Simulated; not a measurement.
Run report: AlAs, single-point calculation

System: AlAs (F-43m, 2 atoms in the cell).
Method: DFT, r2SCAN, plane waves, PAW, no spin polarisation.

The structure derives from a Materials Project entry. Figures and captions count atoms from 1; the log counts them from 0 in places.

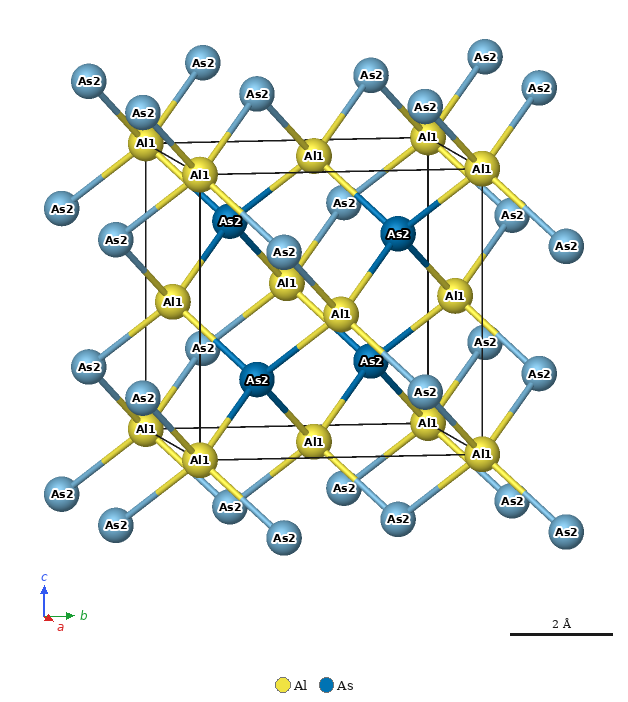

**Figure 1.** The structure (ball-and-stick view of the cell 4 times as large as that of the calculation, set on its symmetry axes, seen slightly off an axis; neighbours outside the cell are drawn fainter; atoms are numbered from 1 in the order of the input).

## Input
```yaml
crystal:
  lattice:
    - [0.0, 2.8388834904, 2.8388834904]
    - [2.8388834904, 0.0, 2.8388834904]
    - [2.8388834904, 2.8388834904, 0.0]
  atoms:
    - { symbol: Al, position: [0.0, 0.0, 0.0] }
    - { symbol: As, position: [0.25, 0.25, 0.25] }
basis:
  ecutwfc: 500
kpoints:
  mp_grid: { grid: [8, 8, 8] }
hamiltonian:
  xc: r2scan
scf:
  occupations: { method: fermi_dirac, width: 0.025 }
  n_extra_bands: 4
  mixing: { algorithm: anderson, beta: 0.1 }
output:
  forces: true
  eigenvalues: true
  stress: true
```

Hardware: 8 threads of Arm Neoverse V2, 24 GiB of memory available, shared host.

Launch command:
```bash
dft run input.yaml --threads 8 --pin off --max-ram 20480MiB --backend cpu --events-out ev --progress --plain --runs-dir out
```

## What the program printed
```
scf.n_extra_bands = 4 over 9 filled bands (N_el = 18.0): the run solves 13 bands
Engine: dft, aarch64-unknown-linux-gnu
Pseudopotentials: kind: paw
Pseudopotential: Al, paw, valence charge 3, recommended cutoff 500 eV (meta_gga), Al.paw
Pseudopotential: As, paw, valence charge 15, recommended cutoff 500 eV (meta_gga), As.paw
Functional definition: r2SCAN
  parameter k0 = 0.174
  parameter k1 = 0.065
  parameter a1 = 4.9479
  exchange = r2scan_x(k0 = k0, k1 = k1, a1 = a1)
  correlation = r2scan_c
Crystal: 2 atoms, lattice volume = 45.759 Å³
Basis set: ecut = 500 eV, 1211 PW (Γ), exchange–correlation on 120×120×120 points (64 copies of the dense FFT grid, shifted against one another)
Bands: 13, of which v1, the nominal top of the filled ones, is band 9 counted from 1 (8 counted from 0)
Symmetry: 24 space group operations
Space group: F-43m (ITA 216), of the structure as read, at distance tolerance 3.6e-5 Å
k-points: 29 of 512 (time reversal used)
Non-local potential: Al, projectors of the file, l = 0: 2, l = 1: 2, l = 2: 1
Non-local potential: As, projectors of the file, l = 0: 2, l = 1: 2, l = 2: 3, l = 3: 1
PAW form: soft (Blöchl's): semilocal exchange-correlation on the pseudo side does not see the compensation charge
PAW frozen core: Al, regenerated for the run's functional (the file was generated under x = pbe(κ = 0.804, μ = 0.2195149727645171), c = pbe(β = 0.06672455060314922))
PAW frozen core: As, regenerated for the run's functional (the file was generated under x = pbe(κ = 0.804, μ = 0.2195149727645171), c = pbe(β = 0.06672455060314922))
PAW one-centre angular grid: Al, 302 points (default); XC on 160 Gauss nodes
PAW one-centre angular grid: As, 590 points (default); XC on 160 Gauss nodes
Initial density: superposition of atomic densities (neutral atoms: chi_scale 0, normalization atom), corrected by the library's trained network
Initial wavefunctions: pseudopotential atomic-orbital guess
Functional: x = r2scan, c = r2scan; τ floored in thin density (d = 2e-4 eV/Å³)
SCF iter   1: F=—  HF=-5406.222780 eV  |F-HF|=—  |Δ(HF+E_count)|=         —  Δρ=3.13e-3  dr2=8.86e-3  dr2_τ=8.82e-3  ethr=1.77e-3  ⟨swp⟩=6.1  Hψ=2374  notcnv=0
preconditioner: auto → none  [insulator: Δε(μ)=1.810 eV  Ē_g=10.556 eV  σ=0.025 eV  W_gap=1.00  n_scr=14 (ndim 8)  ℏωp=15.5 eV  f_vac=0.007  D(μ)=0.00/eV (n_scr^D=0)  ε∞_Penn≈3.2]
SCF iter   2: F=—  HF=-5406.246572 eV  |F-HF|=—  |Δ(HF+E_count)|=   2.38e-2  Δρ=3.04e-3  dr2=7.96e-3  dr2_τ=1.48e-5  ethr=4.92e-5  ⟨swp⟩=2.1  Hψ=845  notcnv=0  κ⁻¹=1.0e0(r=1)
SCF iter   3: F=—  HF=-5406.244166 eV  |F-HF|=—  |Δ(HF+E_count)|=   2.41e-3  Δρ=1.91e-3  dr2=2.60e-3  dr2_τ=2.47e-5  ethr=4.42e-5  ⟨swp⟩=3.0  Hψ=748  notcnv=0  κ⁻¹=1.1e-1(r=2)
SCF iter   4: F=—  HF=-5406.243468 eV  |F-HF|=—  |Δ(HF+E_count)|=   6.98e-4  Δρ=1.07e-3  dr2=4.26e-4  dr2_τ=6.06e-6  ethr=1.44e-5  ⟨swp⟩=2.0  Hψ=754  notcnv=0  κ⁻¹=2.8e-4(r=3)
SCF iter   5: F=—  HF=-5406.243426 eV  |F-HF|=—  |Δ(HF+E_count)|=   4.16e-5  Δρ=7.63e-4  dr2=1.98e-4  dr2_τ=2.73e-6  ethr=2.36e-6  ⟨swp⟩=1.0  Hψ=377  notcnv=0  κ⁻¹=1.5e-4(r=4)
SCF iter   6: F=—  HF=-5406.243461 eV  |F-HF|=—  |Δ(HF+E_count)|=   3.52e-5  Δρ=2.02e-4  dr2=1.06e-5  dr2_τ=1.20e-7  ethr=1.10e-6  ⟨swp⟩=2.7  Hψ=616  notcnv=0  κ⁻¹=2.2e-6(r=5)
SCF iter   7: F=—  HF=-5406.243461 eV  |F-HF|=—  |Δ(HF+E_count)|=   3.78e-7  Δρ=1.39e-4  dr2=5.16e-6  dr2_τ=8.32e-8  ethr=5.89e-8  ⟨swp⟩=2.0  Hψ=629  notcnv=0  κ⁻¹=1.3e-6(r=6)
SCF iter   8: F=—  HF=-5406.243462 eV  |F-HF|=—  |Δ(HF+E_count)|=   1.25e-6  Δρ=1.36e-5  dr2=5.98e-8  dr2_τ=7.32e-10  ethr=5.56e-10  ⟨swp⟩=3.1  Hψ=1566  notcnv=0  κ⁻¹=5.0e-7(r=7)
SCF iter   9: F=—  HF=-5406.243462 eV  |F-HF|=—  |Δ(HF+E_count)|=   7.36e-8  Δρ=1.18e-5  dr2=3.83e-8  dr2_τ=3.41e-10  ethr=3.32e-10  ⟨swp⟩=3.1  Hψ=1065  notcnv=0  κ⁻¹=1.2e-7(r=7)
SCF iter  10: F=-5406.243462 eV  HF=-5406.243462 eV  |F-HF|=5.21e-9  |Δ(HF+E_count)|=   3.40e-7  Δρ=3.29e-6  dr2=2.66e-9  dr2_τ=5.22e-11  ethr=2.13e-10  ⟨swp⟩=5.0  Hψ=1753  notcnv=0
SCF 1 converged in 10 iterations: F = -5406.243462 eV  dr2 = 2.66e-9
  greatest PAW one-centre occupation: 0.999 electrons in one spin orbital (limit 2), on the As atom at site 1 (counted from 0), in its partial waves of l = 2
```

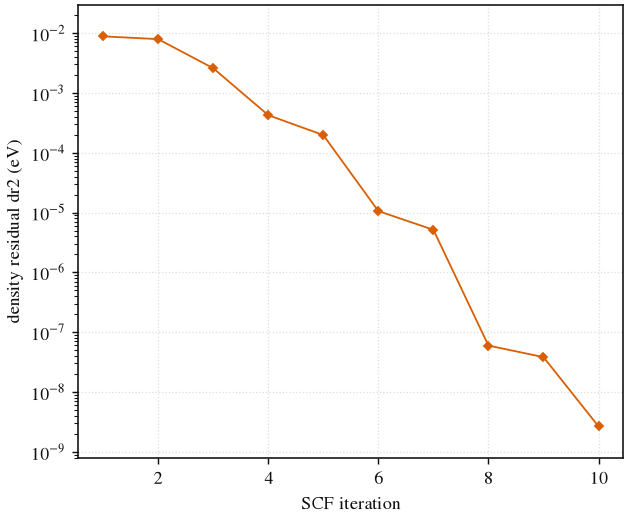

**Figure 2.** Convergence of the self-consistent field: density residual dr2 against the SCF iteration. The residual falls at every step.

```
SCF converged after 10 iterations
Stability not checked: this state was not tested for a lower state beside it, because the mixer in use, unlike msr1, does not test its closes by its own steps (another_mixer; see scf.mixing.algorithm and scf.lower_state_search)
Free energy (F): -5406.243462 eV
Harris-Foulkes:  -5406.243462 eV  (|F-HF|=5.21e-9)
Internal energy: -5406.243462 eV  (E = F + TS)
E sigma→0 (E₀):  -5406.243462 eV
Fermi energy:    6.966116 eV
--- Per-component energies (eV) ---
  E_band       = -278.688842
  E_kinetic    = 126.843612
  E_local      = -2122.699482  (includes V_loc(G=0)·N_el)
  E_nonlocal   = -660.210347
  E_hartree    = 1135.805183
  E_xc         = -111.231912
  E_vxc        = -115.691598  (∫ρ·V_xc dr)
  E_paw        = -2321.248932  (= ΣΔE_a)
  E_vpaw       = 215.912459  (= ΣTr[D̂ρ^β])
  E_aug_tail   = -0.000007  (compensation charges beyond the density's cutoff)
  E_vtau       = 5.546761  (kinetic-family band-sum trace: ∫τ·v_τ [+ j·A + Jᵃ·Aᵃ] dr)
  E_ewald      = -1451.984062
  E_core_change = -1.517516  (= ΣΔE_core)
  E_smearing   = -0.000000  (= −TS)
  E_closure    = 0.000000  (closes the sum)
  Σ components = -5406.243462   (vs F -5406.243462, Δ=0.00e0)
--- Forces (eV/Å), atoms counted from 1 ---
  atom   1  Al     0.00000000    -0.00000000     0.00000000
  atom   2  As    -0.00000000    -0.00000000    -0.00000000
  max |Σ_I F_I| component: 1.78e-16 eV/Å
--- Stress (GPa, compression-positive) ---
        0.006121       0.000000      -0.000000
       -0.000000       0.006121       0.000000
       -0.000000       0.000000       0.006121
  P = ⅓ Tr σ = 0.0061 GPa (0.061 kbar)
--- Band table (eV; the first three rows and the last of 29) ---
  k-point 0: bands = ["-28.9000", "-28.9000", "-28.9000", "-28.8870", "-28.8870", "-6.2096", "6.0587", "6.0587", "6.0587", "8.6905", "10.7656", "10.7656", "10.7656"]
  k-point 1: bands = ["-28.8999", "-28.8998", "-28.8998", "-28.8870", "-28.8870", "-6.0512", "4.6742", "5.8961", "5.8961", "9.3711", "11.0574", "11.0574", "11.2175"]
  k-point 2: bands = ["-28.8998", "-28.8994", "-28.8994", "-28.8869", "-28.8869", "-5.6124", "2.6650", "5.5715", "5.5715", "9.1638", "11.4116", "11.4116", "13.0774"]
  k-point 28: bands = ["-28.8996", "-28.8991", "-28.8978", "-28.8872", "-28.8864", "-4.1458", "0.9170", "2.8288", "3.2121", "10.7812", "12.1945", "12.3369", "12.6176"]
```

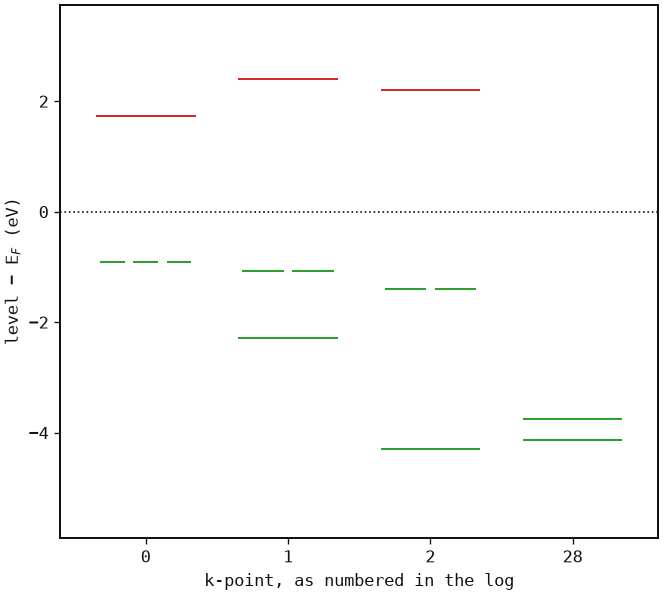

**Figure 3.** Kohn–Sham levels near the Fermi level (dotted) at the few k-points that the log prints; levels within 0.02 eV of each other stand side by side. Among these points the highest filled and lowest empty levels are 2.63 eV apart; the gap on the full mesh, 1.81 eV, has an edge at a point that isn't printed.

## Summary

- outcome: converged
- space group (tolerance 0.01 Å): F-43m (216)
- electrons treated: 18
- free energy: −5406.2435 eV
- Fermi energy: 6.966 eV
- gap on the k-point mesh: 1.81 eV
- pressure: 0.01 GPa
- largest force (length of the vector): under 0.001 eV/Å
- wall time: 1.1 s (CPU time 6.1 s)
- peak memory: 0.46 GiB

## Remarks

Settings chosen away from the usual ones: scf.n_extra_bands set to 4; scf.mixing.algorithm set to anderson; scf.mixing.beta set to 0.1; scf.occupations.method set to fermi_dirac (from gaussian); scf.occupations.width set to 0.025 (from 0.02).
